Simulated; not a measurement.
**Band-structure calculation of Ni$_{2}$Si (part 2 of 2)**

Ni$_{2}$Si (P6₃/mmc, 6 atoms in the cell); DFT r2SCAN, scalar-relativistic, plane waves, PAW, spin-polarised; cutoff 500 eV, 12×12×8 k-mesh, Gaussian smearing of 0.1 eV, collinear spins. The structure derives from an entry of the Crystallography Open Database.

Geometry of the input (Å; fractional positions):
```
3.9119  0.0000  0.0000
-1.9560  3.3878  0.0000
0.0000  0.0000  4.9915
Si 0.3333  0.6667  0.7500
Si 0.6667  0.3333  0.2500
Ni 0.0000  0.0000  0.0000
Ni 0.0000  0.0000  0.5000
Ni 0.3333  0.6667  0.2500
Ni 0.6667  0.3333  0.7500
```

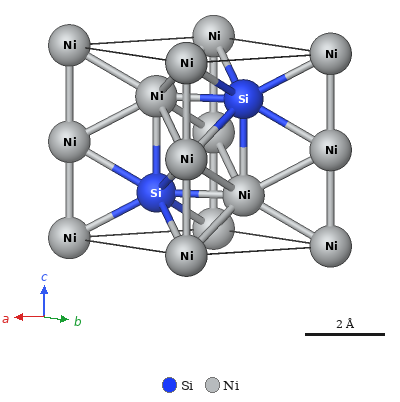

The input geometry (ball-and-stick view of the cell of the calculation, seen at an oblique angle).

## The program's output, continued
```
SCF iter   1: F=—  HF=-24652.491809 eV  |F-HF|=—  |Δ(HF+E_count)|=         —  Δρ=1.08e-1 (↑1.08e-1 ↓7.27e-2)  dr2=1.35e0  dr2_τ=6.99e-2  dr2_m=4.62e0  M=3.780 μB ∫|m|=5.045 μB  β_m=0.57  ethr=2.32e-3  ⟨swp⟩=3.5  Hψ=60357  notcnv=0
Mixer restart at iter 1: flushing history
preconditioner: auto → Kerker (q_TF=auto, 2.816 Å⁻¹)  [metal: Δε(μ)=0.008 eV  Ē_g=10.722 eV  σ=0.100 eV  W_gap=0.05  n_scr=22 (ndim 8)  ℏωp=31.6 eV  f_vac=0.000  D(μ)=3.20/eV (n_scr^D=22)]
spin=Collinear: Kerker preconditioning applied to the charge; magnetization (m = ρ↑ − ρ↓) channel mixes plain (no charge-response kernel on spin).
SCF iter   2: F=—  HF=-24653.085462 eV  |F-HF|=—  |Δ(HF+E_count)|=   5.94e-1  Δρ=5.83e-2 (↑4.02e-2 ↓5.83e-2)  dr2=4.80e-1  dr2_τ=1.24e-2  dr2_m=1.35e0  M=3.317 μB ∫|m|=4.649 μB  β_m=0.85  ethr=1.68e-3  ⟨swp⟩=4.6  Hψ=22994  notcnv=0  defer=261  κ⁻¹=1.0e0(r=1)
SCF iter   3: F=—  HF=-24655.961722 eV  |F-HF|=—  |Δ(HF+E_count)|=    2.88e0  Δρ=4.24e-2 (↑1.34e-2 ↓4.24e-2)  dr2=8.92e-1  dr2_τ=3.54e-3  dr2_m=3.59e-1  M=2.625 μB ∫|m|=4.050 μB  β_m=1.00  ethr=6.00e-4  ⟨swp⟩=2.8  Hψ=20890  notcnv=0  defer=1441  κ⁻¹=2.5e-2(r=2)
SCF iter   4: F=—  HF=-24659.158875 eV  |F-HF|=—  |Δ(HF+E_count)|=    3.20e0  Δρ=1.34e-2 (↑9.67e-3 ↓1.34e-2)  dr2=4.61e-1  dr2_τ=1.01e-3  dr2_m=5.95e-3  M=1.893 μB ∫|m|=3.034 μB  β_m=1.00  ethr=6.00e-4  ⟨swp⟩=3.1  Hψ=20578  notcnv=0  defer=1428  κ⁻¹=1.3e-2(r=3)
SCF iter   5: F=—  HF=-24660.724274 eV  |F-HF|=—  |Δ(HF+E_count)|=    1.57e0  Δρ=1.89e-2 (↑6.91e-3 ↓1.89e-2)  dr2=3.55e-1  dr2_τ=4.32e-4  dr2_m=6.13e-2  M=1.561 μB ∫|m|=2.403 μB  β_m=1.00  ethr=5.77e-4  ⟨swp⟩=2.0  Hψ=20349  notcnv=0  defer=1515  κ⁻¹=6.4e-3(r=4)
SCF iter   6: F=—  HF=-24661.735557 eV  |F-HF|=—  |Δ(HF+E_count)|=    1.01e0  Δρ=9.00e-3 (↑9.00e-3 ↓6.87e-3)  dr2=5.27e-2  dr2_τ=5.12e-4  dr2_m=8.50e-3  M=0.754 μB ∫|m|=0.978 μB  β_m=1.00  ethr=4.43e-4  ⟨swp⟩=2.9  Hψ=19908  notcnv=0  defer=1515  κ⁻¹=2.3e-3(r=5)
SCF iter   7: F=—  HF=-24662.022187 eV  |F-HF|=—  |Δ(HF+E_count)|=         —  Δρ=1.14e-2 (↑1.14e-2 ↓8.63e-3)  dr2=1.21e-2  dr2_τ=2.40e-4  dr2_m=5.59e-2  M=0.512 μB ∫|m|=0.650 μB  β_m=0.90  ethr=6.59e-5  ⟨swp⟩=2.2  Hψ=21159  notcnv=0  defer=1503
Mixer restart at iter 7: flushing history
SCF iter   8: F=—  HF=-24662.008948 eV  |F-HF|=—  |Δ(HF+E_count)|=   1.32e-2  Δρ=6.78e-3 (↑6.78e-3 ↓2.97e-3)  dr2=1.89e-2  dr2_τ=9.17e-5  dr2_m=6.98e-3  M=0.457 μB ∫|m|=0.585 μB  β_m=1.00  ethr=1.51e-5  ⟨swp⟩=2.0  Hψ=14690  notcnv=0  defer=1496  κ⁻¹=1.0e0(r=1)
SCF iter   9: F=—  HF=-24662.044461 eV  |F-HF|=—  |Δ(HF+E_count)|=   3.55e-2  Δρ=4.77e-3 (↑4.77e-3 ↓2.07e-3)  dr2=1.17e-2  dr2_τ=7.13e-5  dr2_m=2.73e-3  M=0.398 μB ∫|m|=0.511 μB  β_m=1.00  ethr=1.51e-5  ⟨swp⟩=1.5  Hψ=12423  notcnv=0  defer=1496  κ⁻¹=5.2e-2(r=2)
SCF iter  10: F=—  HF=-24662.109137 eV  |F-HF|=—  |Δ(HF+E_count)|=   6.47e-2  Δρ=1.99e-3 (↑1.99e-3 ↓9.43e-4)  dr2=1.57e-3  dr2_τ=8.86e-6  dr2_m=1.04e-3  M=0.230 μB ∫|m|=0.291 μB  β_m=1.00  ethr=1.46e-5  ⟨swp⟩=2.0  Hψ=18940  notcnv=0  defer=1496  κ⁻¹=2.5e-3(r=3)
SCF iter  11: F=—  HF=-24662.114544 eV  |F-HF|=—  |Δ(HF+E_count)|=   5.41e-3  Δρ=1.30e-3 (↑1.23e-3 ↓1.30e-3)  dr2=6.11e-4  dr2_τ=6.54e-6  dr2_m=6.04e-4  M=0.171 μB ∫|m|=0.214 μB  β_m=1.00  ethr=1.97e-6  ⟨swp⟩=2.0  Hψ=17746  notcnv=0  defer=1496  κ⁻¹=2.5e-3(r=4)
SCF iter  12: F=—  HF=-24662.116575 eV  |F-HF|=—  |Δ(HF+E_count)|=   2.03e-3  Δρ=6.88e-4 (↑5.57e-4 ↓6.88e-4)  dr2=1.14e-4  dr2_τ=5.65e-7  dr2_m=1.73e-4  M=0.148 μB ∫|m|=0.185 μB  β_m=1.00  ethr=7.64e-7  ⟨swp⟩=2.0  Hψ=18326  notcnv=0  defer=1496  κ⁻¹=5.8e-4(r=5)
SCF iter  13: F=—  HF=-24662.119099 eV  |F-HF|=—  |Δ(HF+E_count)|=   2.52e-3  Δρ=7.38e-4 (↑4.89e-4 ↓7.38e-4)  dr2=1.07e-4  dr2_τ=5.63e-7  dr2_m=1.96e-4  M=0.127 μB ∫|m|=0.158 μB  β_m=1.00  ethr=1.42e-7  ⟨swp⟩=2.0  Hψ=17917  notcnv=0  defer=1496  κ⁻¹=1.8e-4(r=6)
SCF iter  14: F=—  HF=-24662.121731 eV  |F-HF|=—  |Δ(HF+E_count)|=   2.63e-3  Δρ=6.80e-4 (↑4.14e-4 ↓6.80e-4)  dr2=5.41e-5  dr2_τ=5.58e-7  dr2_m=1.74e-4  M=0.090 μB ∫|m|=0.112 μB  β_m=1.00  ethr=1.34e-7  ⟨swp⟩=2.0  Hψ=18151  notcnv=0  defer=1496  κ⁻¹=2.2e-5(r=7)
SCF iter  15: F=—  HF=-24662.122903 eV  |F-HF|=—  |Δ(HF+E_count)|=   1.17e-3  Δρ=2.44e-4 (↑2.44e-4 ↓1.83e-4)  dr2=3.11e-6  dr2_τ=8.03e-8  dr2_m=2.66e-5  M=0.045 μB ∫|m|=0.055 μB  β_m=1.00  ethr=6.76e-8  ⟨swp⟩=2.5  Hψ=18540  notcnv=0  defer=1496  κ⁻¹=8.4e-6(r=8)
SCF iter  16: F=—  HF=-24662.123012 eV  |F-HF|=—  |Δ(HF+E_count)|=   1.09e-4  Δρ=2.04e-4 (↑2.04e-4 ↓1.35e-4)  dr2=3.07e-6  dr2_τ=5.41e-8  dr2_m=1.63e-5  M=0.038 μB ∫|m|=0.047 μB  β_m=1.00  ethr=3.89e-9  ⟨swp⟩=2.5  Hψ=18420  notcnv=0  defer=1496  κ⁻¹=6.1e-6(r=8)
SCF iter  17: F=—  HF=-24662.123183 eV  |F-HF|=—  |Δ(HF+E_count)|=   1.71e-4  Δρ=1.25e-4 (↑1.25e-4 ↓1.13e-4)  dr2=5.46e-6  dr2_τ=2.18e-8  dr2_m=6.75e-6  M=0.027 μB ∫|m|=0.033 μB  β_m=1.00  ethr=3.84e-9  ⟨swp⟩=3.0  Hψ=22233  notcnv=0  defer=1496  κ⁻¹=9.3e-7(r=8)
SCF iter  18: F=—  HF=-24662.123237 eV  |F-HF|=—  |Δ(HF+E_count)|=   5.39e-5  Δρ=1.07e-4 (↑9.30e-5 ↓1.07e-4)  dr2=1.07e-7  dr2_τ=1.09e-8  dr2_m=6.00e-6  M=0.024 μB ∫|m|=0.029 μB  β_m=1.00  ethr=3.84e-9  ⟨swp⟩=2.0  Hψ=17706  notcnv=0  defer=1496  κ⁻¹=6.8e-6(r=8)
SCF iter  19: F=—  HF=-24662.123332 eV  |F-HF|=—  |Δ(HF+E_count)|=   9.51e-5  Δρ=6.12e-5 (↑6.12e-5 ↓4.70e-5)  dr2=2.19e-7  dr2_τ=4.18e-9  dr2_m=1.72e-6  M=0.013 μB ∫|m|=0.015 μB  β_m=1.00  ethr=1.34e-10  ⟨swp⟩=3.8  Hψ=27041  notcnv=0  defer=1496  κ⁻¹=1.4e-5(r=8)
SCF iter  20: F=—  HF=-24662.123371 eV  |F-HF|=—  |Δ(HF+E_count)|=   3.89e-5  Δρ=2.08e-5 (↑2.08e-5 ↓1.64e-5)  dr2=4.09e-7  dr2_τ=2.84e-9  dr2_m=4.74e-8  M=0.001 μB ∫|m|=0.002 μB  β_m=1.00  ethr=1.34e-10  ⟨swp⟩=3.8  Hψ=27504  notcnv=0  defer=1492  κ⁻¹=4.0e-5(r=8)
SCF iter  21: F=—  HF=-24662.123370 eV  |F-HF|=—  |Δ(HF+E_count)|=   1.52e-6  Δρ=1.26e-5 (↑1.13e-5 ↓1.26e-5)  dr2=1.26e-7  dr2_τ=2.23e-10  dr2_m=4.34e-8  M=0.003 μB ∫|m|=0.004 μB  β_m=1.00  ethr=1.34e-10  ⟨swp⟩=2.1  Hψ=18160  notcnv=0  defer=1492  κ⁻¹=3.2e-6(r=8)
SCF iter  22: F=—  HF=-24662.123372 eV  |F-HF|=—  |Δ(HF+E_count)|=   2.02e-6  Δρ=1.04e-5 (↑1.04e-5 ↓9.52e-6)  dr2=3.67e-8  dr2_τ=1.57e-10  dr2_m=4.76e-8  M=0.002 μB ∫|m|=0.002 μB  β_m=0.95  ethr=1.34e-10  ⟨swp⟩=2.0  Hψ=17705  notcnv=0  defer=1492  κ⁻¹=1.9e-5(r=8)
SCF iter  23: F=—  HF=-24662.123372 eV  |F-HF|=—  |Δ(HF+E_count)|=   6.62e-7  Δρ=4.00e-6 (↑4.00e-6 ↓3.58e-6)  dr2=2.55e-8  dr2_τ=2.45e-11  dr2_m=1.18e-10  M=0.000 μB ∫|m|=0.000 μB  β_m=1.00  ethr=4.59e-11  ⟨swp⟩=3.0  Hψ=22884  notcnv=0  defer=1492  κ⁻¹=1.2e-5(r=8)
SCF iter  24: F=—  HF=-24662.123372 eV  |F-HF|=—  |Δ(HF+E_count)|=  3.60e-10  Δρ=1.88e-6 (↑5.36e-7 ↓1.88e-6)  dr2=2.41e-9  dr2_τ=5.74e-12  dr2_m=4.10e-10  M=0.000 μB ∫|m|=0.000 μB  β_m=1.00  ethr=3.19e-11  ⟨swp⟩=2.0  Hψ=17672  notcnv=0  defer=1492  κ⁻¹=3.3e-6(r=8)
SCF iter  25: F=-24662.123372 eV  HF=-24662.123372 eV  |F-HF|=1.01e-8  |Δ(HF+E_count)|=   1.58e-8  Δρ=2.34e-6 (↑2.24e-6 ↓2.34e-6)  dr2=1.25e-8  dr2_τ=1.08e-11  dr2_m=3.98e-12  M=0.000 μB ∫|m|=0.000 μB  ethr=3.02e-12  ⟨swp⟩=11.9  Hψ=75896  notcnv=0
SCF 1 converged in 25 iterations: F = -24662.123372 eV  dr2 = 1.25e-8
  greatest PAW one-centre occupation: 1.001 electrons in one spin orbital (limit 2), on the Ni atom at site 3 (counted from 0), in its partial waves of l = 1
WARN: the starting moments were not kept: the SCF closed with an absolute magnetisation of 2.9e-5 μB, where they sum to 8 μB in size (4 sites). That is at most 0.1 of that sum. Measured as dr2_m measures the in/out step, that magnetisation stands 8.6e-10 eV from none, at or under the dr2_threshold of 1.0e-7 eV: it is no larger than a step whose dr2_m would equal this threshold. The system may hold no moment; this SCF shows only that its start led to no more than that. To try another start: raise the starting moments (crystal.atoms[].spin, magnetization.per_species, magnetization.initial_magnetization, or on a non-collinear deck that types none of these the spinor_matrix: blocks that start its atoms; where the total moment is fixed, keep their sum and leave initial_magnetization as it is; typed ones take the place of any that the run laid by itself, positive ones on a crystal's lanthanoids without a Hubbard term where scf.initial_density.shell_occupations: [] is typed) or, if the notice of its spin-set hold's release reads "site moments contracting" or "site moments show no strong build", lengthen the hold (scf.mixing.spin_hold: { on: { confirm: 4 } }). Each may lead to a state that holds a moment. A second SCF, from the converged charge density, with the starting moments and any scf.initial_density.shell_occupations laid on it anew, would have followed, and was not run: the deck does not ask for one (magnetization.retry_lost_moments is false, the default). To let it run, set magnetization.retry_lost_moments: true and run the deck again, where that key's refused combinations let it; where memory then withholds it, that run's warning says so.
this state was not tested for a lower state beside it, because the mixer in use, unlike msr1, does not test its closes by its own steps (another_mixer; see scf.mixing.algorithm and scf.lower_state_search)
NSCF: frozen V_eff on 129 k-points
NSCF: frozen V_eff on 259 k-points
SCF converged after 25 iterations
Magnetization: 0.0000 μB (40.0000 up, 40.0000 down)
Absolute magnetization: 0.0000 μB (∫|ρ↑−ρ↓|, with the PAW one-centre terms)
Spin contamination: 0.0000 ħ² per cell (⟨S²⟩ above its minimum at these occupations)
Per-site moments (μB) at R_I (Å): [(3.274354069139699e-7, 0.9316525757242694), (3.2743540681333854e-7, 0.9316525757242694), (1.1439842179712226e-5, 1.029487022416875), (1.143984217971059e-5, 1.029487022416875), (1.1084052172614293e-6, 0.9316525757242694), (1.1084052170623817e-6, 0.9316525757242694)]
Free energy (F): -24662.123372 eV
Harris-Foulkes:  -24662.123372 eV  (|F-HF|=1.01e-8)
Internal energy: -24662.105937 eV  (E = F + TS)
E sigma→0 (E₀):  -24662.114655 eV
Entropy (-TS):   -0.017435 eV (-2.906 meV/atom)
Fermi energy:    16.817763 eV
--- Per-component energies (eV) ---
  E_band       = -1256.337540
  E_kinetic    = 1225.597595
  E_local      = -16037.479280  (includes V_loc(G=0)·N_el)
  E_nonlocal   = 2618.397588
  E_hartree    = 6871.286083
  E_xc         = -422.409283
  E_vxc        = -575.261381  (∫ρ·V_xc dr)
  E_paw        = -7627.469561  (= ΣΔE_a)
  E_vpaw       = -2269.909511  (= ΣTr[D̂ρ^β])
  E_aug_tail   = 0.000905  (compensation charges beyond the density's cutoff)
  E_vtau       = 39.743811  (kinetic-family band-sum trace: ∫τ·v_τ [+ j·A + Jᵃ·Aᵃ] dr)
  E_ewald      = -11288.676845
  E_core_change = -1.353140  (= ΣΔE_core)
  E_smearing   = -0.017435  (= −TS)
  E_closure    = -0.000000  (closes the sum)
  Σ components = -24662.123372   (vs F -24662.123372, Δ=0.00e0)
--- Forces (eV/Å), atoms counted from 1 ---
  atom   1  Si    -0.00000000     0.00000000    -0.00000000
  atom   2  Si     0.00000000    -0.00000000     0.00000000
  atom   3  Ni     0.00000000     0.00000000     0.00000000
  atom   4  Ni     0.00000000     0.00000000     0.00000000
  atom   5  Ni    -0.00000000     0.00000000    -0.00000000
  atom   6  Ni     0.00000000    -0.00000000     0.00000000
  max |Σ_I F_I| component: 1.85e-17 eV/Å
--- Stress (GPa, compression-positive) ---
       -7.504634      -0.000000       0.000000
        0.000000      -7.504634       0.000000
        0.000000       0.000000      -6.772189
  P = ⅓ Tr σ = -7.2605 GPa (-72.605 kbar)
--- Band table (eV; the first three rows and the last of 190) ---
  k-point 0 ↑: bands = ["-90.3063", "-90.3056", "-90.0449", "-90.0341", "-49.2941", "-49.2941", "-49.2911", "-49.2911", "-49.1584", "-49.1548", "-49.0504", "-48.9632", "-48.9632", "-48.9566", "-48.9566", "-48.9313", "3.6897", "8.3105", "10.0862", "11.5873", "11.5873", "12.7959", "12.7959", "12.9482", "13.0392", "13.0392", "13.6053", "13.6053", "14.7852", "14.7852", "14.9801", "15.4421", "15.4421", "15.4562", "15.4562", "15.6068", "16.1970", "16.1970", "16.9124", "19.6325", "19.6325", "19.7041", "19.7041", "19.7554", "20.2678", "21.2507", "21.2507", "22.7434", "25.4923", "25.4923", "26.3008", "26.3008", "26.7318", "26.7318", "27.2340"]
  k-point 1 ↑: bands = ["-90.3063", "-90.3056", "-90.0445", "-90.0345", "-49.2940", "-49.2940", "-49.2912", "-49.2912", "-49.1584", "-49.1550", "-49.0458", "-48.9630", "-48.9630", "-48.9569", "-48.9569", "-48.9359", "3.7873", "7.8032", "10.5365", "11.6083", "11.6083", "12.6221", "12.6221", "12.9627", "13.1899", "13.1899", "13.6028", "13.6028", "14.8446", "14.8446", "14.9469", "15.4426", "15.4426", "15.4504", "15.4504", "15.6365", "16.1483", "16.1483", "17.0709", "19.7311", "19.7311", "19.7393", "19.7393", "19.7599", "20.0979", "21.1227", "21.1227", "22.9116", "24.4695", "24.4695", "26.8233", "27.0368", "27.0368", "27.4369", "27.4369"]
  k-point 2 ↑: bands = ["-90.3062", "-90.3057", "-90.0433", "-90.0357", "-49.2936", "-49.2936", "-49.2915", "-49.2915", "-49.1581", "-49.1555", "-49.0328", "-48.9623", "-48.9623", "-48.9576", "-48.9576", "-48.9487", "4.0777", "6.8999", "11.2795", "11.6723", "11.6723", "12.3702", "12.3702", "12.9624", "13.3727", "13.3727", "13.5977", "13.5977", "14.8876", "15.0072", "15.0072", "15.4367", "15.4367", "15.4450", "15.4450", "15.5783", "16.0090", "16.0090", "17.6608", "19.7586", "19.8137", "19.8150", "19.8150", "20.0573", "20.0573", "20.8203", "20.8203", "23.1485", "23.2653", "23.2653", "25.9571", "26.1053", "27.8570", "27.8570", "28.9400"]
  k-point 94 ↓: bands = ["-90.3057", "-90.3057", "-90.0397", "-90.0397", "-49.2949", "-49.2949", "-49.2932", "-49.2932", "-49.1595", "-49.1595", "-48.9891", "-48.9891", "-48.9628", "-48.9628", "-48.9546", "-48.9546", "7.6785", "7.6785", "9.8991", "9.8991", "10.7568", "10.7568", "12.8937", "12.8937", "13.6538", "13.6538", "13.9993", "13.9993", "14.3116", "14.3116", "14.5280", "14.5280", "15.1621", "15.1621", "15.4563", "15.4563", "15.5509", "15.5509", "15.6484", "15.6484", "16.6096", "16.6096", "22.4046", "22.4046", "23.2372", "23.2372", "25.0245", "25.0245", "25.8284", "25.8284", "25.9154", "25.9154", "26.2668", "26.2668", "34.2127"]
--- Löwdin populations: 6 sites ---
  site symbol       q [e]    m [muB]
     0     Si      4.4387     0.0000
     1     Si      4.4387     0.0000
     2     Ni     17.5461     0.0000
     3     Ni     17.5461     0.0000
     4     Ni     17.5834     0.0000
     5     Ni     17.5834     0.0000
  spilling = 0.010796 (of n_electrons = 80.000000)
--- Bader charges: 6 sites ---
  site symbol  charge [e]  shift [e]    m [muB]
     0     Si      0.5093     0.0029     0.0000
     1     Si      0.5093     0.0029     0.0000
     2     Ni     -0.0009     0.0016     0.0000
     3     Ni     -0.0009     0.0016     0.0000
     4     Ni     -0.5084     0.0013     0.0000
     5     Ni     -0.5084     0.0013     0.0000
  estimated error of the sums over rays = 9.2e-4 e
```

## File populations.tsv
```
# site	symbol	l	j	q_up	q_dn
# orbitals = lowdin
# n_electrons = 80.000000
# spilling = 0.010796
0	Si	0_3S	-	0.677468	0.677468
0	Si	1_3P	-	1.541862	1.541860
1	Si	0_3S	-	0.677468	0.677468
1	Si	1_3P	-	1.541862	1.541860
2	Ni	0_3S	-	0.996405	0.996405
2	Ni	0_4S	-	0.306400	0.306400
2	Ni	1_3P	-	2.998704	2.998704
2	Ni	2_3D	-	4.471556	4.471546
3	Ni	0_3S	-	0.996405	0.996405
3	Ni	0_4S	-	0.306400	0.306400
3	Ni	1_3P	-	2.998704	2.998704
3	Ni	2_3D	-	4.471556	4.471546
4	Ni	0_3S	-	0.993940	0.993940
4	Ni	0_4S	-	0.309931	0.309931
4	Ni	1_3P	-	2.996890	2.996890
4	Ni	2_3D	-	4.490921	4.490920
5	Ni	0_3S	-	0.993940	0.993940
5	Ni	0_4S	-	0.309931	0.309931
5	Ni	1_3P	-	2.996890	2.996890
5	Ni	2_3D	-	4.490921	4.490920
```

## Summary

| quantity | value |
| --- | --- |
| outcome | converged |
| space group (tolerance 0.01 Å) | P6₃/mmc (194) |
| electrons treated | 80 |
| free energy | −24662.1234 eV |
| Fermi energy | 16.818 eV |
| gap on the k-point mesh | none (metallic) |
| net moment of the cell | 0.00 μB |
| integrated absolute moment | 0.00 μB |
| pressure | −7.26 GPa |
| largest force (length of the vector) | under 0.001 eV/Å |
| hardware | 2 threads of Arm Neoverse V1, 24 GiB of memory available, shared host |
| wall time | 4.7 min (CPU time 9.3 min) |
| peak memory | 1.3 GiB |

## Remarks

The electronic state found may not be the lowest one. Warnings of the run: starting moments were lost or changed; no lower state was ruled out. The cell is under a tension of 7.3 GPa at this level, so it is not at its volume of zero pressure.
